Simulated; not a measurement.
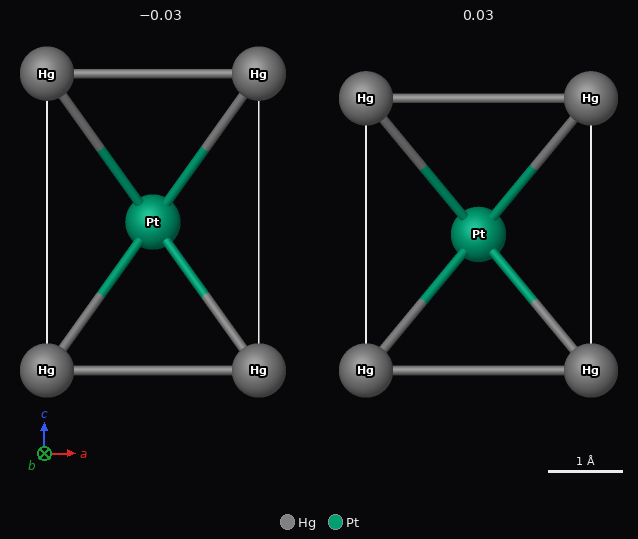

Crystalline HgPt (set up in P4/mmm), under biaxial strain in the a–b plane (c relaxed, atoms fixed by symmetry), with energies (extrapolated to zero smearing) counted from the relaxed crystal, which is the row at zero. The picture shows the first and the last member. The picture is a ball-and-stick view of the cell of the calculation, seen along the b axis.

Computed with an electronic-structure code: DFT PBEsol, scalar-relativistic, plane waves, PAW. Settings: plane-wave cutoff 420 eV; k-point mesh 14 × 14 × 12; occupations gaussian; smearing width 0.1 eV; no spin polarisation; force threshold 0.008 eV/Å.

| strain | energy (meV/atom) | a (Å) | c (Å) |
| --- | --- | --- | --- |
| −0.03 | 14.81 | 2.888 | 4.046 |
| −0.02 | 6.46 | 2.918 | 3.988 |
| −0.01 | 1.68 | 2.947 | 3.929 |
| 0.0 | 0.00 | 2.977 | 3.872 |
| 0.01 | ? | ? | ? |
| 0.02 | 5.74 | 3.037 | 3.763 |
| 0.03 | 12.75 | 3.066 | 3.709 |

Estimate the missing row from the others, and compare with the calculation.

Answer. A parabola through three neighbouring rows (0.0, 0.02, 0.03) gives, with Lagrange weights, (0.3333)(0.00) + (1.0000)(5.74) + (−0.3333)(12.75) = 1.49 meV/atom. The calculation gives 1.40 meV/atom (a = 3.007 Å, c = 3.817 Å). The estimate is 0.09 meV/atom too high. From the first member to the last: Hg–Hg 2.888 → 3.066 Å, Pt–Pt 2.888 → 3.066 Å, Hg–Pt 2.875 → 2.853 Å.

The whole series:

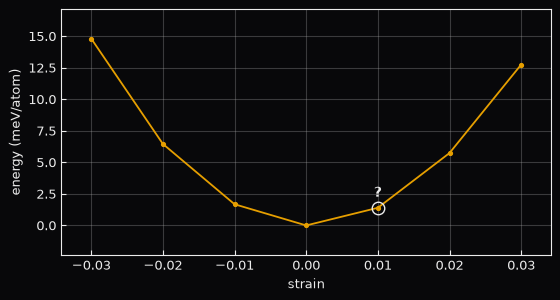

Wall-clock times with 2 atoms in the input, where recorded: PBEsol single point, 6.9 s; PBEsol cell relaxation (6 runs), 20 to 25 s each. They ran on one thread (processor not recorded). Each time covers all that its run computed. The program was a development build.
